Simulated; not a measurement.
A series of calculations on GaP

Part 1: Relaxation

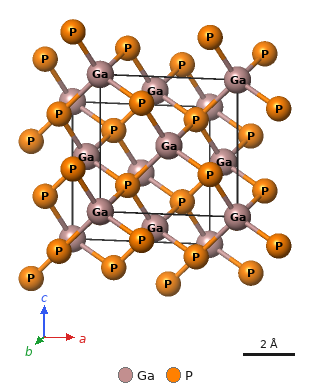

Starting structure of a crystal of GaP (set up in F-43m). A ball-and-stick model of the conventional cell (4 times the calculation's cell), seen from a free direction. Lengths and directions refer to the drawn axes.

Case: relaxed at 30 GPa.

All numbers below come from DFT PBE, scalar-relativistic, plane waves, PAW.

The input:
```yaml
crystal:
  lattice:
    - [0.0, 2.7530369374, 2.7530369374]
    - [2.7530369374, 0.0, 2.7530369374]
    - [2.7530369374, 2.7530369374, 0.0]
  atoms:
    - { symbol: Ga, position: [0.0, 0.0, 0.0] }
    - { symbol: P, position: [0.75, 0.75, 0.75] }
basis:
  ecutwfc: 420
kpoints:
  mp_grid: { grid: [8, 8, 8] }
hamiltonian:
  xc: pbe
scf:
  occupations: { method: fixed }
output:
  forces: true
  stress: true
  eigenvalues: true
relax:
  adjacent_minimum: "off"
  f_tol: 0.001
  max_steps: 60
  cell: { stress_tol: 0.02, p_target: 30.0 }
```

Launched with:
```bash
dft run input.yaml --threads 1 --pin off --max-ram 3072MiB --backend cpu --events-out ev --progress --plain --runs-dir out
```

Question: Predict the outcome.

Answer: After 5 accepted moves (7 points after the start) the energy has risen by 0.660 eV per cell of the calculation. With the target pressure of 30 GPa, the enthalpy E + pV changes by −0.966 eV per cell of the calculation. All forces vanish by symmetry, so only the cell relaxes. Pressure: 0.00 GPa at the start and 30.00 GPa at the end. At 2 points the geometry stayed and the basis and grid were re-selected for the new cell (energy shift of 1.7 meV per cell of the calculation at most each time). No atom moves by more than 0.005 Å relative to the cell. The drawn cell changes as follows: a = b = c 5.506 → 5.094 Å (−7.5 %); the volume changes by −20.8 %. Near-neighbour distances that change, for instance: Ga1–P2 2.384 → 2.206 Å. The space group stays F-43m (No. 216). The run took 28 s on 1 thread of Intel(R) Xeon(R) Processor @ 2.70GHz, on a shared host, peak memory 0.34 GiB.

After the run, drawn alike:

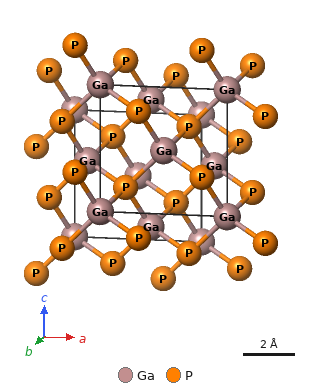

Part 2: Relaxation

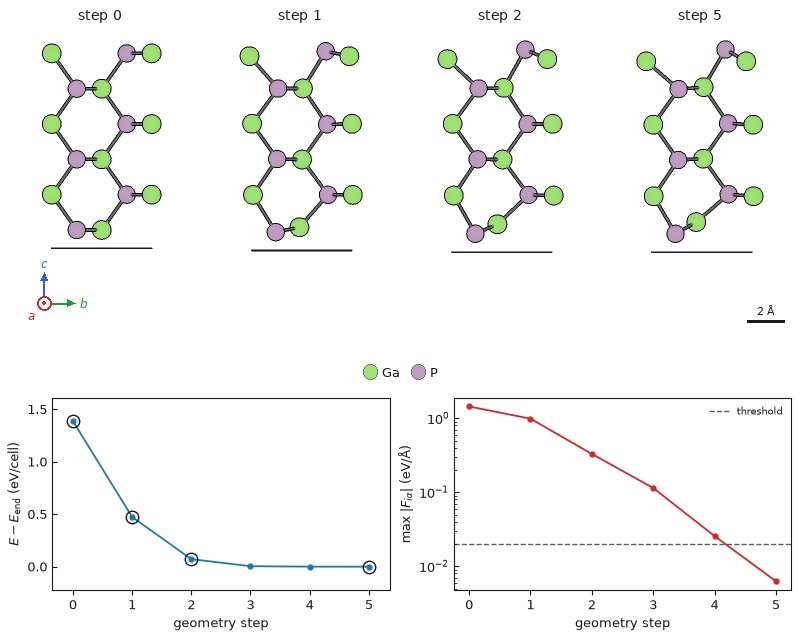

Frames of a relaxation of a slab of composition GaP (cut from the F-43m phase), marked on the history of the run. A ball-and-stick model of the 2 × 1 repeat of the cell, outlined in the plane, without the vacuum, seen along the a axis.

Case: (1 1 0) slab, atoms relaxed. The slab is the (1 1 0) face of GaP.

Computed with DFT PBEsol, scalar-relativistic, plane waves, PAW. Settings: plane-wave cutoff 420 eV; k-point mesh 7 × 5 × 1; occupations gaussian; smearing width 0.05 eV; no spin polarisation; dipole correction; atoms relaxed in a fixed cell; force threshold 0.02 eV/Å; at most 60 steps.

> What happens along the run?

After 5 geometry steps the energy has fallen by 1.388 eV per cell of the calculation. Largest force component: 1.4 eV/Å at the start, 0.0063 eV/Å at the end. The largest moves relative to the layer's centre, 0.53 Å, are those of Ga atoms. By element the largest moves are Ga 0.53 Å, P 0.22 Å. The cell stays as it was. Some distances before and after: Ga–P 2.355 → 2.319 Å, Ga–P 2.355 → 2.377 Å, Ga–P 2.355 → 2.348 Å. Bond angles that change, for instance: Ga–P–Ga 109.5° → 90.3°, Ga–P–Ga 109.5° → 95.3°, P–Ga–P 109.5° → 123.3°. The run took 4.7 min on 1 thread of Intel(R) Xeon(R) Processor @ 2.70GHz (shared host), peak memory 0.78 GiB. From step 0 to 1: Ga atoms move most (0.19 Å), energy −0.914 eV per cell of the calculation. From step 1 to 2: Ga atoms move most (0.19 Å), energy −0.402 eV per cell of the calculation. From step 2 to 5: Ga atoms move most (0.14 Å), energy −71.8 meV per cell of the calculation.

Part 3: A change

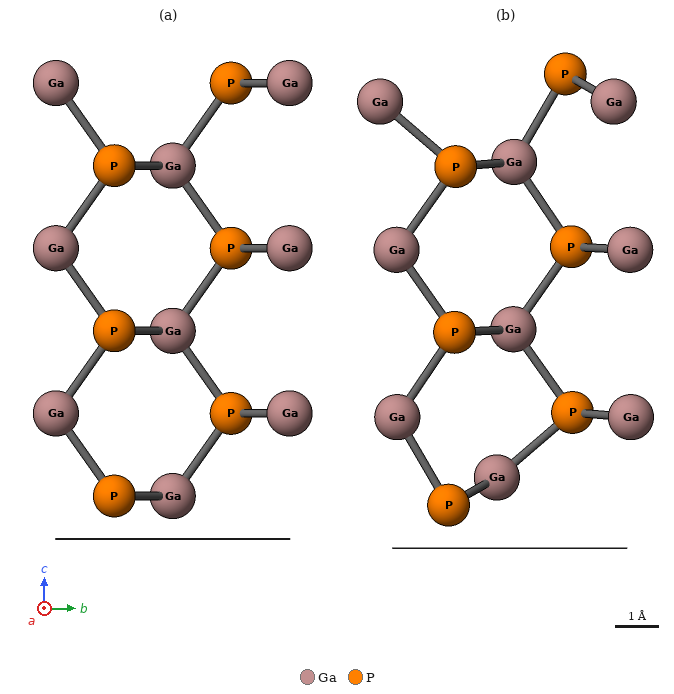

Left: a (1 1 0) slab of GaP as cut from the relaxed bulk. Right: the same structure after one change, at the same scale. A ball-and-stick model of the cell of the calculation, outlined in the plane, without the vacuum, seen along the a axis.

All numbers below come from an electronic-structure code, DFT PBEsol, scalar-relativistic, plane waves, PAW. Set-up: plane-wave cutoff 420 eV; occupations gaussian; no spin polarisation. The k-mesh is chosen for each cell (8×8×8, 7×5×1). Smearing widths differ between the runs.

The atoms of the slab are relaxed at the bulk's in-plane cell.

### How do the computed properties respond?

The surface energy (mean of the two faces) falls from 1.42 to 0.88 J/m². The top spacing, between the GaP and GaP planes, goes from 1.92 to 1.78 Å (−7.4 %), the bottom one (GaP to GaP) from 1.92 to 1.78 Å (−7.4 %). The top plane rumples by 0.64 Å. The cell stays as it was. The largest moves relative to the layer's centre, 0.53 Å, are those of Ga atoms. Largest moves by element: Ga 0.53 Å, P 0.22 Å. Among the bonded contacts that change: Ga–P 2.355 → 2.319 to 2.382 Å.
